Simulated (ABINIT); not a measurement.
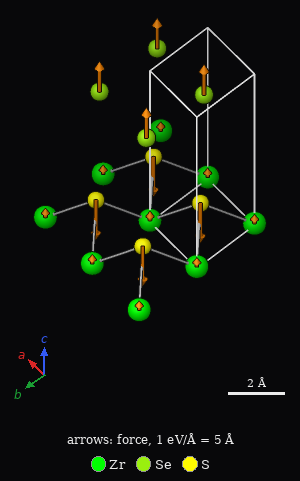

Starting geometry of solid ZrSeS (set up in P3m1) with the computed forces as orange arrows. A ball-and-stick model of the cell of the calculation, repeated 2 × 2 × 1 with one cell outlined, seen from a free direction.

The run lets cell and atoms move.

The calculation used Kohn-Sham DFT of a periodic cell, LDA, JTH PAW LDA v2.0 (ABINIT).

Input
```
pp_dirpath "./"
pseudos "Zr.LDA_PW-JTH.xml, Se.LDA_PW-JTH.xml, S.LDA_PW-JTH.xml"

acell 3.7500238339 3.7500238338 6.2348208942 Angstrom
rprim
     1.0000000000     0.0000000000     0.0000000000
    -0.5000000000     0.8660254038     0.0000000000
     0.0000000000     0.0000000000     1.0000000000
ntypat 3
znucl 40 34 16
natom 3
typat 1 2 3
xred
     0.0000000000     0.0000000000     0.0125095500
     0.6666666667     0.3333333333     0.7533784300
     0.3333333333     0.6666666667     0.2341120300
chkprim 0
chksymtnons 0
tolsym 1.0e-6

ecut 544.227725 eV
pawecutdg 40.0

kptopt 1
ngkpt 8 8 5
nshiftk 1
shiftk 0.0 0.0 0.0

ixc 7

nband 16
occopt 3
tsmear 0.05 eV

nstep 100
tolvrs 1.0e-9

iomode 3
prtwf 0
prtden 0
prteig 0
prtebands 0
enunit 1

ionmov 22
ntime 60
tolmxf 0.0001
optcell 2
dilatmx 1.08
ecutsm 0.5
```

Run as
```bash
abinit run.abi > log 2>&1
```

> Is this structure relaxed? If not, where do the atoms go?

It isn't relaxed: the largest force vector, on the S atom, is 0.34 eV/Å. Measured relative to the changing cell, the final displacements run against the starting forces (cosine between the two patterns −0.97). Over 11 geometry steps the energy falls by 31.8 meV per atom. The largest force component goes from 0.34 to 0.0026 eV/Å. The pressure goes from −4.43 to 0.00 GPa. The Se atom moves most relative to the cell: 0.12 Å along −c. Largest moves by element: Se 0.12 Å, S 0.11 Å. Zr stays in place. The volume changes by −11.8 %, with a = b 3.750 → 3.647 Å (−2.7 %), c 6.235 → 5.811 Å (−6.8 %). Near-neighbour distances that change, for instance: S–Zr 2.568 → 2.527 Å, Se–Zr 2.701 → 2.662 Å. The space group stays P3m1 (No. 156). Cost: 5 min on 1 thread of AMD EPYC 9R45 96-Core Processor (Zen 5) (shared host), peak memory 0.17 GiB.
